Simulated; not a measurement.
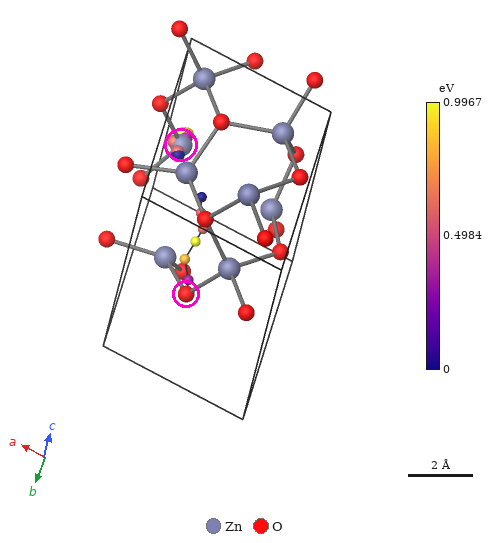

A nudged-elastic-band calculation for a defect cell of composition Zn8O7 (cell charge +2) with an O vacancy (15 atoms in the cell). Images are numbered from 0 (start) to 6 (end). The start is drawn whole; smaller spheres mark the moving atoms (Zn, O) in the later images, joined by lines and coloured by the energy of the image relative to the start. The picture is a ball-and-stick view of the reduced simulation cell (origin moved), seen from a free direction. The atoms that move most are ringed. Lengths and directions refer to the drawn axes. Bonds to atoms that aren't drawn are left out.

Level of theory: DFT PBE, scalar-relativistic, plane waves, PAW. Set-up: plane-wave cutoff 420 eV; k-point mesh 4 × 4 × 4; Gaussian smearing 0.05 eV; 5 movable images; no climbing image; force threshold 0.05 eV/Å; iteration limit 60.

Question: What moves, how far, and at what cost in energy?

Answer: An O atom travels furthest, 3.25 Å from end to end, roughly along [0 −3 1], on a path that bends up to 0.43 Å away from the straight line. At the highest image its nearest neighbour (Zn) is 1.90 Å away, against 1.94 Å at the start, and the surrounding atoms stand up to 0.61 Å off the mean of their end positions. The two ends have the same energy, and the highest point, image 3, lies 1.00 eV above the start. The band converged in 12 iterations. The largest component of the band force went from 22 to 0.031 eV/Å. No image climbed, so unless symmetry puts the highest image on the saddle point, the true maximum along this path can be higher.

Limits of the set-up: the periodic images lie only 6.2 Å apart, so the values are limited by the cell's size; the cell is charged, on a uniform background, and energies carry no finite-size correction.

The run took 17 min on 4 threads of Intel(R) Xeon(R) Platinum 8259CL CPU @ 2.50GHz (Skylake/Cascade Lake), on a shared host, peak memory 2.5 GiB.
